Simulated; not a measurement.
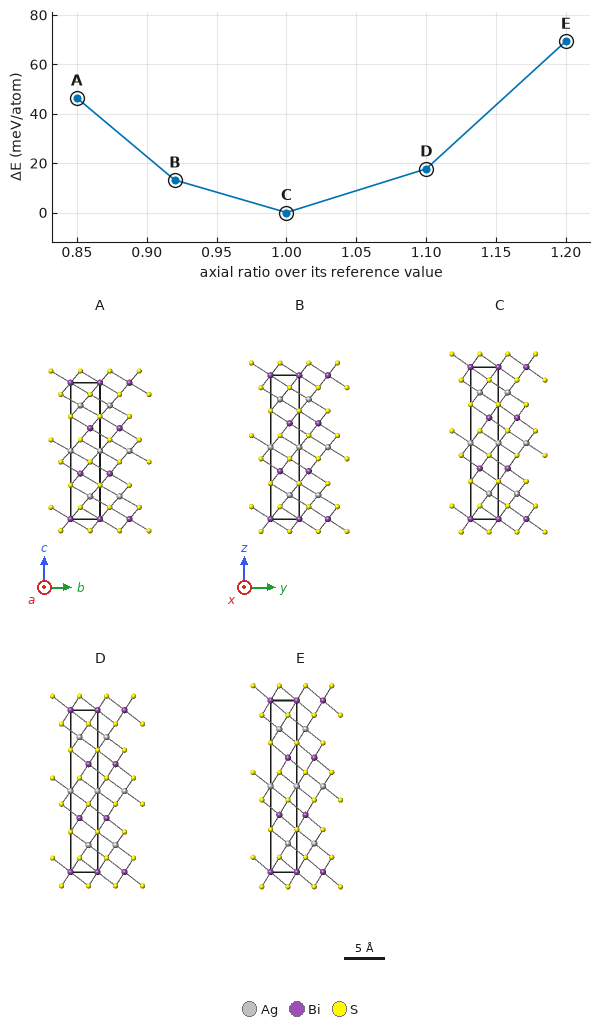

A scan of solid AgBiS2 (R-3m): the ratio of the cell's length along z to its lengths across, counted as 1 for the reference, is changed at fixed volume (a c/a path), with the atoms kept at their fractional coordinates. x, y and z are the Cartesian axes of the input. The lettered frames are marked on the plot. A ball-and-stick model of the conventional cell (3 times the calculation's cell), repeated 2 × 2 × 1 with one cell outlined, seen along the a axis. Lengths and directions refer to the drawn axes.

Theory: DFT PBEsol, scalar-relativistic, plane waves, PAW. Set-up: plane-wave cutoff 420 eV; k-point mesh 12 × 12 × 12; occupations gaussian; smearing width 0.05 eV; no spin polarisation. Energies (free energies at the smearing named) are counted from the cell as listed in its source, which wasn't relaxed.

Read off the main features of the energy profile.

Answer. Of the computed points the lowest is at the relative ratio 1.00, 0.0 meV/atom. At the ends of the scan the energy is 46.4 meV/atom (0.85) and 69.4 meV/atom (1.20). The unrelaxed reference is under a pressure of −3.8 GPa. The distortion keeps the space group R-3m. At the relative ratio 1.20 the cell of the drawing goes a 4.050 → 3.811 Å, b 4.050 → 3.811 Å, c 19.109 → 21.579 Å.

Time and hardware: 5 of the runs behind this (PBEsol single point; inputs of 4 atoms) took 18 to 22 s of wall time each (median 20 s), on one thread (processor not recorded). The program was a development build.
